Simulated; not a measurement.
## Li₇Nb₈O₂₄ (charge −1): single-point calculation (part 1 of 2)

The run: single-point calculation of Li₇Nb₈O₂₄ (defect cell, 39 atoms in the cell, total charge −1). Method and program: DFT PBE, scalar-relativistic, plane waves, PAW, spin-polarised.

The structure derives from an entry of the Crystallography Open Database. Figures and captions count atoms from 1; the log counts them from 0 in places.

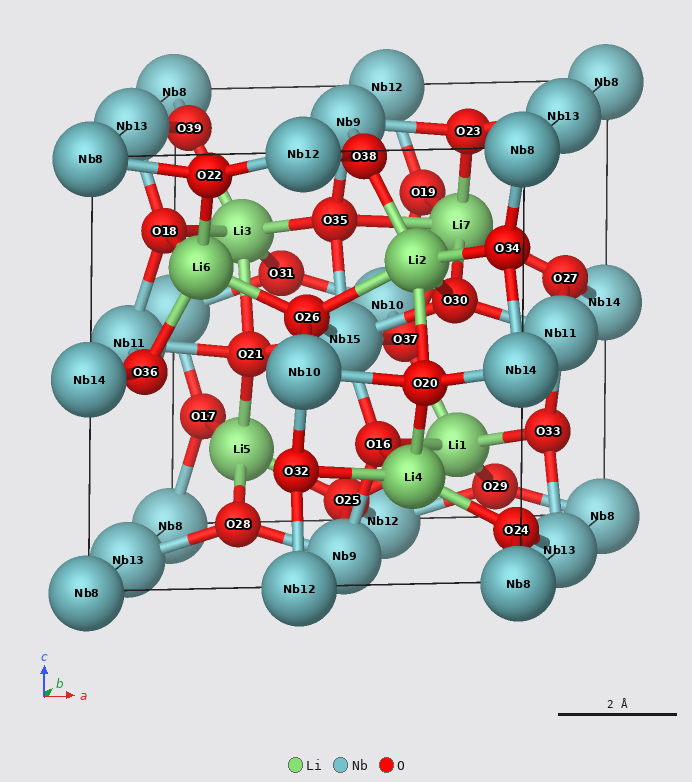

*The structure as given in the input (ball-and-stick view of the cell of the calculation, seen slightly off an axis; atoms are numbered from 1 in the order of the input). An atom can appear more than once, as a periodic image.*

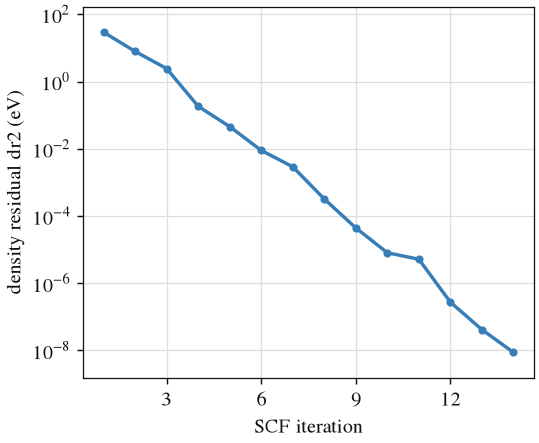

*Convergence of the self-consistent field: density residual dr2 against the SCF iteration.*

The residual falls at every step.

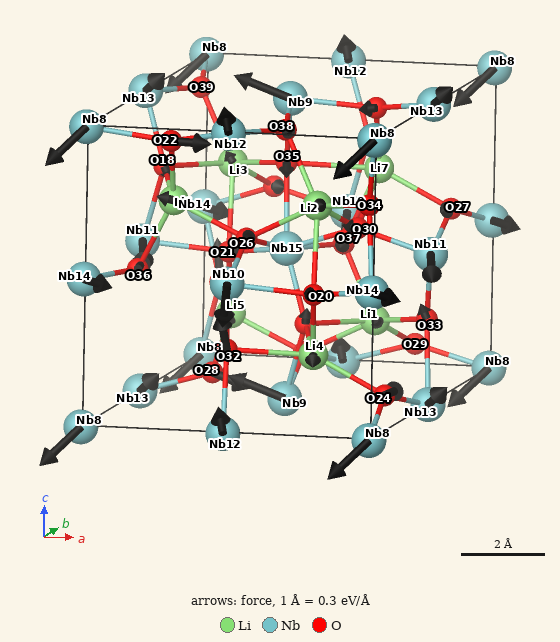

*Forces on the atoms as black arrows (ball-and-stick view of the cell of the calculation, seen slightly off an axis; atoms are numbered from 1 in the order of the input); the smallest are left out.*

The largest act on Nb9 (0.45 eV/Å); Nb8 (0.43 eV/Å); Nb11 (0.42 eV/Å); Nb10 (0.41 eV/Å), among others. The geometry is not a stationary point of this energy.

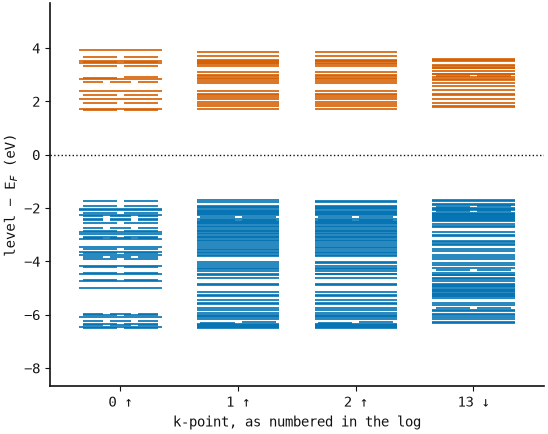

*Kohn–Sham levels near the Fermi level (dotted) at the few k-points that the log prints; levels within 0.02 eV of each other stand side by side.*

Among these points the highest filled and lowest empty levels are 3.37 eV apart, which is the gap on the mesh.

These pictures come from the run below.

## The input
```yaml
crystal:
  lattice:
    - [-5.1378, -2.96631, 4.499567]
    - [5.1378, -2.96631, 4.499567]
    - [0.0, 5.93262, 4.499567]
  atoms:
    - { symbol: Li, position: [0.7137083567, 0.7140024435, 0.2104901133] }
    - { symbol: Li, position: [0.7134104134, 0.2107865458, 0.713252235] }
    - { symbol: Li, position: [0.2104969024, 0.7140809381, 0.7133777146] }
    - { symbol: Li, position: [0.7079719403, 0.2127464466, 0.2153051236] }
    - { symbol: Li, position: [0.2154630558, 0.7084390996, 0.2124335088] }
    - { symbol: Li, position: [0.212455827, 0.2155455227, 0.707788276] }
    - { symbol: Li, position: [0.7166301819, 0.7169573078, 0.7163217627] }
    - { symbol: Nb, position: [-0.0043380107, -0.0036743002, -0.0042341801] }
    - { symbol: Nb, position: [0.4953787397, 0.4957345852, -0.0078694099] }
    - { symbol: Nb, position: [0.4952132918, -0.0073014659, 0.4949895159] }
    - { symbol: Nb, position: [-0.0077325282, 0.4954763791, 0.4951849563] }
    - { symbol: Nb, position: [0.4883188467, -0.0028048184, -0.0043406917] }
    - { symbol: Nb, position: [-0.0041290107, 0.4886817864, -0.0032860237] }
    - { symbol: Nb, position: [-0.003144834, -0.0039297306, 0.4881477061] }
    - { symbol: Nb, position: [0.4930293305, 0.4933538595, 0.4929227202] }
    - { symbol: O, position: [0.581076776, 0.4506314127, 0.256374641], spin: 0.2 }
    - { symbol: O, position: [0.0809033046, 0.9400125157, 0.2552740546], spin: 0.06 }
    - { symbol: O, position: [0.0812458324, 0.4502188168, 0.7586687547] }
    - { symbol: O, position: [0.5823996635, 0.9521307293, 0.757822796] }
    - { symbol: O, position: [0.758715532, 0.0815348379, 0.4498405799] }
    - { symbol: O, position: [0.2564509079, 0.5812862466, 0.4501954204], spin: 0.2 }
    - { symbol: O, position: [0.2553778965, 0.0809591281, 0.9396590992], spin: 0.06 }
    - { symbol: O, position: [0.7579219968, 0.5826421521, 0.9515192195] }
    - { symbol: O, position: [0.9399272619, 0.2557363288, 0.0808936147], spin: 0.06 }
    - { symbol: O, position: [0.4502049862, 0.7590579404, 0.0811980693] }
    - { symbol: O, position: [0.4503898716, 0.2568136867, 0.5809207251], spin: 0.2 }
    - { symbol: O, position: [0.9518452044, 0.7582255696, 0.5822594577] }
    - { symbol: O, position: [0.2555649946, 0.4646601125, 0.0762645024], spin: 0.08 }
    - { symbol: O, position: [0.7574943336, 0.9482441217, 0.0773415447], spin: 0.07 }
    - { symbol: O, position: [0.7556752669, 0.450718603, 0.5829620338] }
    - { symbol: O, position: [0.2577721925, 0.9493064732, 0.5793763171] }
    - { symbol: O, position: [0.4635880344, 0.076622032, 0.2555338568], spin: 0.07 }
    - { symbol: O, position: [0.948684004, 0.5796945396, 0.2577414672] }
    - { symbol: O, position: [0.9476734173, 0.0775168531, 0.7574392347], spin: 0.08 }
    - { symbol: O, position: [0.4502461737, 0.5832751586, 0.7555917548] }
    - { symbol: O, position: [0.0762138723, 0.2559314252, 0.4636546898], spin: 0.07 }
    - { symbol: O, position: [0.5829460186, 0.7560217662, 0.4502958809] }
    - { symbol: O, position: [0.5792964393, 0.2581742229, 0.9488261896] }
    - { symbol: O, position: [0.077003257, 0.7578272155, 0.9475497016], spin: 0.08 }
magnetization:
  spin_polarized: true
total_charge: -1
basis:
  ecutwfc: 420
  fft_grid_basis: typed
kpoints:
  mp_grid: { grid: [3, 3, 3] }
hamiltonian:
  xc: pbe
  pseudopotentials: { kind: paw }
scf:
  occupations: { method: gaussian, width: 0.05 }
output:
  forces: true
  stress: false
  eigenvalues: true
  bader: true
  write_density: true
  volumetric_format: npy
  populations: true
```

Run as:
```bash
dft run input.yaml --threads 4 --pin off --max-ram 10240MiB --backend cpu --events-out ev --progress --plain --runs-dir out
```

## What the program printed
```
Engine: dft, aarch64-unknown-linux-gnu
Pseudopotentials: kind: paw
Pseudopotential: Li, paw, valence charge 3, recommended cutoff 420 eV (normal), Li.paw
Pseudopotential: Nb, paw, valence charge 13, recommended cutoff 420 eV (normal), Nb.paw
Pseudopotential: O, paw, valence charge 6, recommended cutoff 420 eV (normal), O.paw
Functional definition: PBE
  parameter kappa = 0.804
  parameter beta = 0.06672455060314922
  exchange = pbe_x(kappa = kappa, mu = beta*pi^2/3)
  correlation = pbe_c(beta = beta)
Crystal: 39 atoms, lattice volume = 411.449 Å³
Basis set: ecut = 420 eV, 8037 PW (Γ), exchange–correlation on 100×100×100 points (8 copies of the dense FFT grid, shifted against one another)
Bands: 175, of which v1, the nominal top of the filled ones, is band 135 counted from 1 (134 counted from 0)
Symmetry: 1 space group operations
Space group: P1 (ITA 1), of the structure as read, at distance tolerance 7.4e-5 Å
Magnetic group: BNS 1.1 (UNI 1), of the structure as read, at distance tolerance 7.4e-5 Å
k-points: 14 of 27 (time reversal used)
Non-local potential: Li, projectors of the file, l = 0: 3, l = 1: 2, l = 2: 1
Non-local potential: Nb, projectors of the file, l = 0: 3, l = 1: 2, l = 2: 2, l = 3: 1
Non-local potential: O, projectors of the file, l = 0: 2, l = 1: 2, l = 2: 1
PAW form: soft (Blöchl's): semilocal exchange-correlation on the pseudo side does not see the compensation charge
PAW one-centre angular grid: Li, 110 points (default); XC on 64 Gauss nodes
PAW one-centre angular grid: Nb, 590 points (default); XC on 64 Gauss nodes
PAW one-centre angular grid: O, 110 points (default); XC on 64 Gauss nodes
Initial density: superposition of atomic densities (chi_scale 0.1, normalization cell, long waves kept (reshape's long-wave potential 0.06 eV rms))
Starting moments: Σ|m| = 1.23 μB on 12 of 39 sites
Initial wavefunctions: pseudopotential atomic-orbital guess
Functional: x = pbe(κ = 0.804, μ = 0.2195149727645171), c = pbe(β = 0.06672455060314922)
SCF iter   1: F=—  HF=-51474.587344 eV  |F-HF|=—  |Δ(HF+E_count)|=         —  Δρ=3.95e-2 (↑3.93e-2 ↓3.95e-2)  dr2=2.92e1  dr2_m=1.16e-1  M=0.000 μB ∫|m|=0.164 μB  β_m=0.30  ethr=3.10e-3  ⟨swp⟩=6.0  Hψ=18450  notcnv=0  defer=76
Mixer restart at iter 1: flushing history
preconditioner: auto → Resta (q_TF=auto, 2.543 Å⁻¹)  ε∞=5.3  [insulator: Δε(μ)=2.254 eV  Ē_g=12.286 eV  σ=0.050 eV  W_gap=1.00  n_scr=110 (ndim 8)  ℏωp=25.4 eV  f_vac=0.004  D(μ)=0.00/eV (n_scr^D=0)  ε∞_Penn≈5.3]
spin=Collinear: Resta preconditioning applied to the charge; magnetization (m = ρ↑ − ρ↓) channel mixes plain (no charge-response kernel on spin).
SCF iter   2: F=—  HF=-51480.975519 eV  |F-HF|=—  |Δ(HF+E_count)|=    6.39e0  Δρ=2.37e-2 (↑2.19e-2 ↓2.37e-2)  dr2=7.84e0  dr2_m=6.13e-2  M=0.000 μB ∫|m|=0.127 μB  β_m=0.42  ethr=3.10e-3  ⟨swp⟩=2.1  Hψ=7977  notcnv=0  defer=898
SCF iter   3: F=—  HF=-51495.317092 eV  |F-HF|=—  |Δ(HF+E_count)|=    1.43e1  Δρ=1.42e-2 (↑1.30e-2 ↓1.42e-2)  dr2=2.42e0  dr2_m=1.34e-2  M=0.000 μB ∫|m|=0.071 μB  β_m=0.71  ethr=2.90e-3  ⟨swp⟩=2.0  Hψ=7137  notcnv=0  defer=898
SCF iter   4: F=—  HF=-51499.856587 eV  |F-HF|=—  |Δ(HF+E_count)|=    4.54e0  Δρ=4.29e-3 (↑4.29e-3 ↓4.20e-3)  dr2=1.83e-1  dr2_m=2.10e-5  M=0.000 μB ∫|m|=0.013 μB  β_m=0.80  ethr=8.97e-4  ⟨swp⟩=3.0  Hψ=8479  notcnv=0  defer=895
SCF iter   5: F=—  HF=-51499.979216 eV  |F-HF|=—  |Δ(HF+E_count)|=   1.23e-1  Δρ=1.61e-3 (↑1.57e-3 ↓1.61e-3)  dr2=4.55e-2  dr2_m=1.31e-5  M=0.000 μB ∫|m|=0.005 μB  β_m=0.76  ethr=6.79e-5  ⟨swp⟩=2.0  Hψ=8149  notcnv=0  defer=892
SCF iter   6: F=—  HF=-51499.973925 eV  |F-HF|=—  |Δ(HF+E_count)|=   5.29e-3  Δρ=7.05e-4 (↑7.02e-4 ↓7.05e-4)  dr2=8.95e-3  dr2_m=5.74e-7  M=0.000 μB ∫|m|=0.001 μB  β_m=0.78  ethr=1.69e-5  ⟨swp⟩=2.0  Hψ=7503  notcnv=0  defer=892
SCF iter   7: F=—  HF=-51499.976981 eV  |F-HF|=—  |Δ(HF+E_count)|=   3.06e-3  Δρ=4.09e-4 (↑4.09e-4 ↓4.09e-4)  dr2=2.90e-3  dr2_m=5.36e-8  M=0.000 μB ∫|m|=0.000 μB  β_m=0.75  ethr=3.31e-6  ⟨swp⟩=2.0  Hψ=7316  notcnv=0  defer=892
SCF iter   8: F=—  HF=-51499.977520 eV  |F-HF|=—  |Δ(HF+E_count)|=   5.39e-4  Δρ=1.19e-4 (↑1.17e-4 ↓1.19e-4)  dr2=3.21e-4  dr2_m=2.02e-8  M=0.000 μB ∫|m|=0.000 μB  β_m=0.80  ethr=1.07e-6  ⟨swp⟩=2.0  Hψ=7156  notcnv=0  defer=892
SCF iter   9: F=—  HF=-51499.977667 eV  |F-HF|=—  |Δ(HF+E_count)|=   1.47e-4  Δρ=4.38e-5 (↑4.28e-5 ↓4.38e-5)  dr2=4.42e-5  dr2_m=9.55e-9  M=0.000 μB ∫|m|=0.000 μB  β_m=0.79  ethr=1.19e-7  ⟨swp⟩=2.0  Hψ=7211  notcnv=0  defer=892
SCF iter  10: F=—  HF=-51499.977761 eV  |F-HF|=—  |Δ(HF+E_count)|=   9.44e-5  Δρ=2.17e-5 (↑2.17e-5 ↓2.13e-5)  dr2=8.07e-6  dr2_m=1.66e-9  M=0.000 μB ∫|m|=0.000 μB  β_m=0.80  ethr=1.64e-8  ⟨swp⟩=2.0  Hψ=6916  notcnv=0  defer=892
SCF iter  11: F=—  HF=-51499.977764 eV  |F-HF|=—  |Δ(HF+E_count)|=   2.73e-6  Δρ=1.87e-5 (↑1.85e-5 ↓1.87e-5)  dr2=5.17e-6  dr2_m=8.79e-10  M=0.000 μB ∫|m|=0.000 μB  β_m=0.68  ethr=2.99e-9  ⟨swp⟩=2.0  Hψ=7562  notcnv=0  defer=892
SCF iter  12: F=—  HF=-51499.977764 eV  |F-HF|=—  |Δ(HF+E_count)|=   1.07e-7  Δρ=3.70e-6 (↑3.54e-6 ↓3.70e-6)  dr2=2.73e-7  dr2_m=1.29e-10  M=0.000 μB ∫|m|=0.000 μB  β_m=0.78  ethr=1.91e-9  ⟨swp⟩=2.0  Hψ=7076  notcnv=0  defer=892
SCF iter  13: F=—  HF=-51499.977765 eV  |F-HF|=—  |Δ(HF+E_count)|=   3.23e-7  Δρ=1.53e-6 (↑1.53e-6 ↓1.53e-6)  dr2=4.18e-8  dr2_m=1.02e-12  M=0.000 μB ∫|m|=0.000 μB  β_m=0.79  ethr=1.01e-10  ⟨swp⟩=2.0  Hψ=7094  notcnv=0  defer=892
SCF iter  14: F=-51499.977765 eV  HF=-51499.977765 eV  |F-HF|=2.62e-10  |Δ(HF+E_count)|=   2.88e-8  Δρ=6.64e-7 (↑6.64e-7 ↓6.50e-7)  dr2=8.77e-9  dr2_m=2.18e-12  M=0.000 μB ∫|m|=0.000 μB  ethr=1.55e-11  ⟨swp⟩=9.7  Hψ=21098  notcnv=0
SCF 1 converged in 14 iterations: F = -51499.977765 eV  dr2 = 8.77e-9
  greatest PAW one-centre occupation: 1.000 electrons in one spin orbital (limit 2), on the Li atom at site 4 (counted from 0), in its partial waves of l = 0
WARN: the starting moments were not kept: the SCF closed with an absolute magnetisation of 2.4e-6 μB, where they sum to 1.23 μB in size (12 sites). That is at most 0.1 of that sum. Measured as dr2_m measures the in/out step, that magnetisation stands 3.7e-13 eV from none, at or under the dr2_threshold of 1.0e-7 eV: it is no larger than a step whose dr2_m would equal this threshold. The system may hold no moment; this SCF shows only that its start led to no more than that. To try another start: raise the starting moments (crystal.atoms[].spin, magnetization.per_species, magnetization.initial_magnetization, or on a non-collinear deck that types none of these the spinor_matrix: blocks that start its atoms; where the total moment is fixed, keep their sum and leave initial_magnetization as it is; typed ones take the place of any that the run laid by itself, positive ones on a crystal's lanthanoids without a Hubbard term where scf.initial_density.shell_occupations: [] is typed) or, if the notice of its spin-set hold's release reads "site moments contracting" or "site moments show no strong build", lengthen the hold (scf.mixing.spin_hold: { on: { confirm: 4 } }). Each may lead to a state that holds a moment. A second SCF, from the converged charge density, with the starting moments and any scf.initial_density.shell_occupations laid on it anew, would have followed, and was not run: the deck does not ask for one (magnetization.retry_lost_moments is false, the default). To let it run, set magnetization.retry_lost_moments: true and run the deck again, where that key's refused combinations let it; where memory then withholds it, that run's warning says so.
SCF converged after 14 iterations
Magnetization: 0.0000 μB (135.0000 up, 135.0000 down)
Absolute magnetization: 0.0000 μB (∫|ρ↑−ρ↓|, with the PAW one-centre terms)
Spin contamination: 0.0000 ħ² per cell (⟨S²⟩ above its minimum at these occupations)
Per-site moments (μB) at R_I (Å): [(-3.3370236528982072e-9, 0.8239187677342495), (-3.606096721966331e-9, 0.8243652883849784), (-3.4368936993342793e-9, 0.8241874702745948), (-6.080442031129602e-9, 0.8192210385696324), (-6.282713452418439e-9, 0.8183459677919509), (-6.169805520598871e-9, 0.8192068796572354), (-1.872406676904905e-10, 0.826376670078209), (-3.821488616703121e-8, 0.7803757601179512), (-1.9104890130851773e-8, 0.7775299189843827), (-1.616130256585296e-8, 0.7766127652768935), (-1.6686414656252634e-8, 0.7768445796848124), (-1.6844758296099576e-8, 0.7730546909593893), (-1.6955524865010378e-8, 0.7733798197423379), (-1.757632637537818e-8, 0.7731519401913816), (-6.090398702558514e-8, 0.7778094677473184), (1.609384552819295e-7, 0.7779268115540525), (7.467054272986652e-8, 0.7731519401913816), (-1.4169054774910676e-8, 0.7773464205791029), (-1.0409531612495906e-8, 0.7886491092133046), (-1.2100859483852679e-8, 0.7776088857492718), (1.6184314575783447e-7, 0.777911873614143), (7.474153947393663e-8, 0.7730546909593893), (-1.1572885679305546e-8, 0.788931099712063), (7.219135860864105e-8, 0.7733798197423379), (-1.3561782828084032e-8, 0.7775604040135996), (1.5783823787968088e-7, 0.7778094677473184), (-1.1165773252738567e-8, 0.7886681691971735), (8.821034584744474e-8, 0.7775658314270545), (7.370627112950726e-8, 0.7803757601179512), (-8.040108861726556e-9, 0.7790619659825302), (-7.354077700030959e-9, 0.7776455431829319), (7.704752963149047e-8, 0.7766127652768935), (-8.862872479066713e-9, 0.7776253078311168), (8.465516894042385e-8, 0.7804532107363624), (-8.526213184716108e-9, 0.7789341040617992), (7.727394024426649e-8, 0.7768445796848124), (-1.0992573771217269e-8, 0.7792220117178076), (-7.649520137309839e-9, 0.7775299189843827), (7.928644013556177e-8, 0.7812205407818017)]
Free energy (F): -51499.977765 eV
Harris-Foulkes:  -51499.977765 eV  (|F-HF|=2.62e-10)
Internal energy: -51499.977765 eV  (E = F + TS)
E sigma→0 (E₀):  -51499.977765 eV
Fermi energy:    9.293504 eV
--- Per-component energies (eV) ---
  E_band       = -1958.183180
  E_kinetic    = 7557.641768
  E_local      = -16923.278481  (includes V_loc(G=0)·N_el)
  E_nonlocal   = 1837.611279
  E_hartree    = 5727.613991
  E_xc         = -3274.084154
  E_vxc        = -4090.066976  (∫ρ·V_xc dr)
  E_paw        = -28519.065833  (= ΣΔE_a)
  E_vpaw       = -1795.377522  (= ΣTr[D̂ρ^β])
  E_aug_tail   = 0.059650  (compensation charges beyond the density's cutoff)
  E_ewald      = -17906.475984
  E_smearing   = -0.000000  (= −TS)
  E_closure    = 0.000000  (closes the sum)
  E_deformation_potential = -17.699679  (in the stress; not in F)
  Σ components = -51499.977765   (vs F -51499.977765, Δ=0.00e0)
```

Cost: a run of the calculation behind this (39 atoms in its input) took 4.3 min of wall time on 4 threads of Arm Neoverse V1, with a peak memory of 2.5 GiB. The host was shared with other jobs. The program was a development build.
